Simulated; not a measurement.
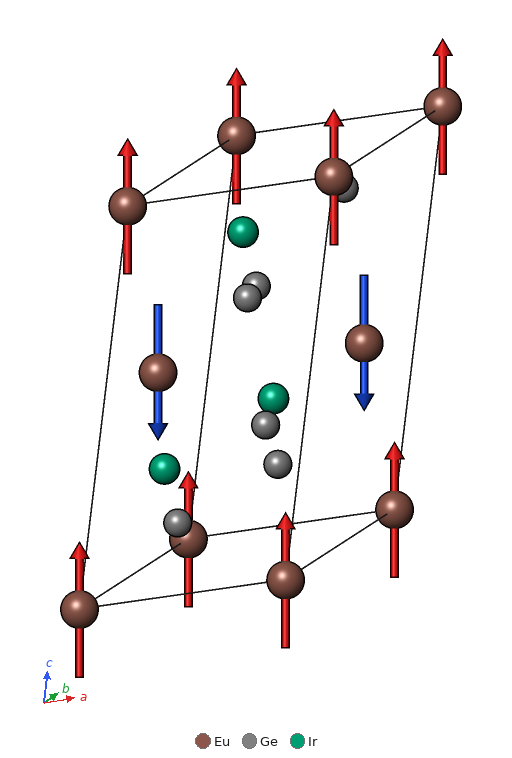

Drawn in the spheres-only manner and seen slightly off an axis. One cell (the run's own, in a reduced setting) is outlined, and atoms on its boundary appear in each equivalent place. Arrows are the site magnetic moments above 0.25 μB; longer means larger, and red and blue are up and down (without spin-orbit coupling the axis itself is arbitrary).

This is the state reached for EuGe3Ir. Run with DFT PBE, scalar-relativistic, plane waves, PAW and these settings: a kinetic-energy cutoff of 420 eV, k-points about 0.20 Å⁻¹ apart, Gaussian smearing of 0.05 eV, collinear spins.

Question: What is the magnetic arrangement?

Answer: Antiferromagnetic (within this cell). Site moments: 1 Eu +6.7 μB and 1 Eu −6.7 μB. The net spin moment of the whole cell is 0.0 μB.

Starting structure: a structure listed in the Materials Project. Earlier steps of the study, as a rule a relaxation of our own, may have changed the cell and positions, so they can lie some per cent off the listed ones. The program was used for an electronic-structure calculation on it.

A run of the PBE single point behind this (10 atoms in its input) took 4.1 min of wall time on 4 threads of Arm Neoverse V2, with a peak memory of 3.1 GiB. The command was `dft run input.yaml --threads 4 --pin off --max-ram 7168MiB --backend cpu --events-out ev --progress --plain --runs-dir out`. The host was shared, and the program was a development build.
